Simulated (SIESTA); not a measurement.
# A series of single points on MgO

System: MgO (P-6m2, 2 atoms in the cell).
Method: Kohn-Sham DFT of a periodic cell, PBEsol, PseudoDojo 0.4 standard, converted to PSML, no spin polarisation (SIESTA 5.4.2).

The 7 runs differ only in the geometry, by an even scaling of the cell at fixed fractional positions. The structure derives from a Materials Project entry.

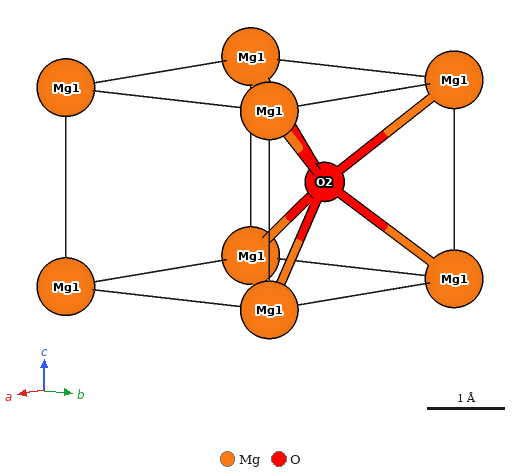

Figure 1. The structure of run 4 (ball-and-stick view of the cell of the calculation, seen at an oblique angle; atoms are numbered from 1 in the order of the input). An atom can appear more than once, as a periodic image.

## Input of run 4
```
SystemName                      MgO
SystemLabel                     MgO
NumberOfSpecies                 2
NumberOfAtoms                   2
%block ChemicalSpeciesLabel
  1  12 Mg
  2   8 O
%endblock ChemicalSpeciesLabel

LatticeConstant                 1.0 Ang
%block LatticeVectors
     2.9380209034     0.0000000000     0.0000000000
    -1.4690104517     2.5444007392     0.0000000000
     0.0000000000     0.0000000000     2.6796800000
%endblock LatticeVectors
AtomicCoordinatesFormat         Fractional
%block AtomicCoordinatesAndAtomicSpecies
     0.0000000000     0.0000000000     0.0000000000  1  Mg
     0.3333333333     0.6666666667     0.5000000000  2  O
%endblock AtomicCoordinatesAndAtomicSpecies

%block kgrid.MonkhorstPack
   10   0   0  0.0
    0  10   0  0.0
    0   0  10  0.0
%endblock kgrid.MonkhorstPack
XC.Functional                   GGA
XC.Authors                      PBEsol
PAO.BasisSize                   DZP
PAO.EnergyShift                 0.003 Ry
Mesh.Cutoff                     800 Ry
OccupationFunction              FD
ElectronicTemperature           0.05 eV
MaxSCFIterations                120
SCF.MustConverge                false
SCF.Mixer.Method                Pulay
SCF.Mixer.Weight                0.25
SCF.Mixer.History               8
SCF.DM.Tolerance                5.0e-05
SCF.H.Tolerance                 1.0e-03 eV
WriteForces                     true
Charge.Mulliken                 end
%block PAO.Basis
  Mg 4
  n=2 0 2
    2.604 0.000
  n=3 0 2
    8.229 0.000
  n=2 1 2
    2.943 0.000
  n=3 1 1
    8.229
%endblock PAO.Basis
```

Command:
```bash
siesta MgO.fdf > MgO.out 2>&1
```

Run 2 differs from it as follows:
```diff
-     2.9380209034     0.0000000000     0.0000000000
-    -1.4690104517     2.5444007392     0.0000000000
-     0.0000000000     0.0000000000     2.6796800000
+     2.8983130506     0.0000000000     0.0000000000
+    -1.4491565253     2.5100127300     0.0000000000
+     0.0000000000     0.0000000000     2.6434636685
```

## Results, with one run withheld

```csv
run,volume per atom (Å³),"free energy per atom, from the lowest run given (meV)",pressure (GPa),gap on the mesh (eV)
1,9.415,14.68,9.08,3.37
2,9.615,?,?,?
3,9.816,0.90,2.21,3.04
4,10.016,0.00,−0.73,2.89
5,10.216,2.61,−3.43,2.75
6,10.417,8.52,−5.99,2.61
7,10.617,17.39,−8.16,2.48
```

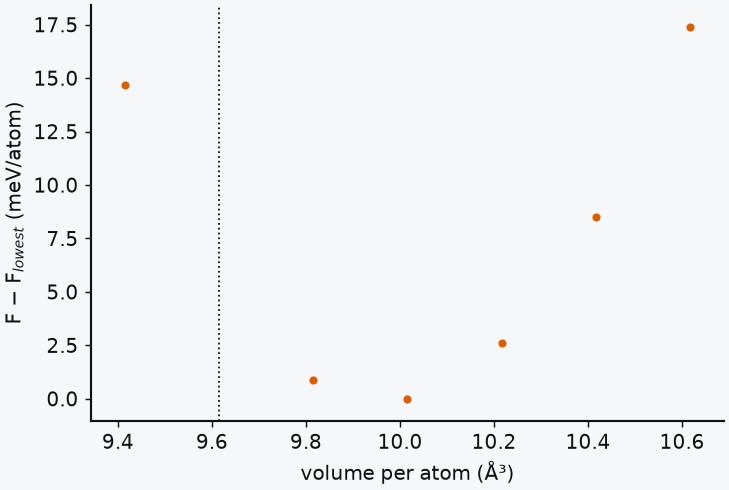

Figure 2. Free energy per atom of the runs given; the dotted line marks run 2.

Estimate the energy of run 2 from the others.

A cubic polynomial in V^(−2/3) (the Birch–Murnaghan form), fitted to the 6 runs given, misses them by at most 0.01 meV per atom. With x = V^(−2/3) − 0.21445 Å⁻², it reads F = 0.35972 − 648.13 x + 2.1795e+05 x² − 3.811e+05 x³ (meV per atom). At run 2 it gives 5.70 meV per atom, and the run itself gives 5.62. The slope of the fit gives a pressure −dF/dV of 5.46 GPa there, and the run prints 5.44 GPa. The fit has its minimum at 9.965 Å³ per atom, where V d²F/dV² gives 144 GPa. Cell shape and fractional positions are held, so this is the stiffness under even scaling; the relaxed bulk modulus wasn't computed. The gap on the mesh goes, without turning, from 3.37 eV in run 1 to 2.48 eV in run 7; run 2 has 3.20 eV. These are gaps of this functional on this mesh, which can miss the band edges; they aren't the measured gap.

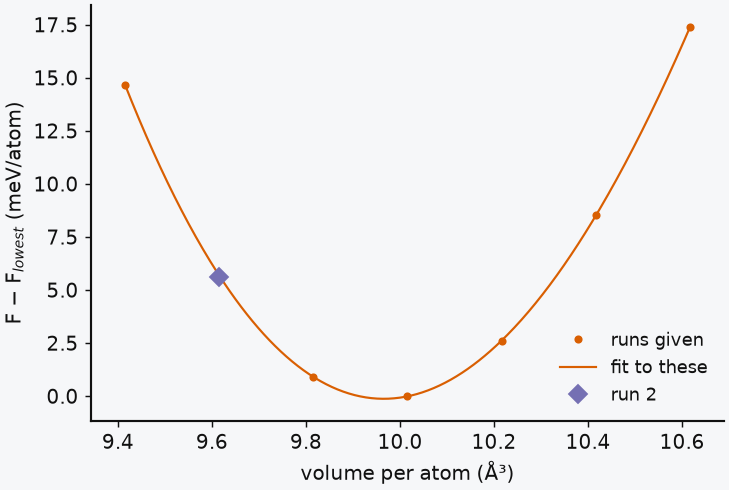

Figure 3. The fit and the withheld run.

## Some lines of the output (run 2)
```
[...]
outcell: Cell volume (Ang**3)        :     19.2307
stepf: Fermi-Dirac step function
siesta: Etot    =     -2062.168612
siesta: FreeEng =     -2062.168612
        iscf     Eharris(eV)        E_KS(eV)     FreeEng(eV)     dDmax    Ef(eV) dHmax(eV)
siesta: E_KS(eV) =            -2064.4111
siesta: E_KS - E_eggbox =     -2064.4111
siesta: Etot    =     -2064.411053
siesta: FreeEng =     -2064.411053
siesta:         Fermi =      -5.588852
siesta: Cell volume =         19.230677 Ang**3
    Orbital volume contribution        =           1.323150 eV
```

Notes: Points of doubt noted for this run: mulliken charges mean little with such far-reaching orbitals. With a small basis of atomic orbitals these values can differ much from converged plane-wave results.

Cost: 7 timed runs behind this (PBEsol single point; inputs of 2 atoms) needed 28 to 33 s of wall time each (median 30 s), on one thread of Arm Neoverse V1. The hosts were shared with other jobs, which can slow a run.
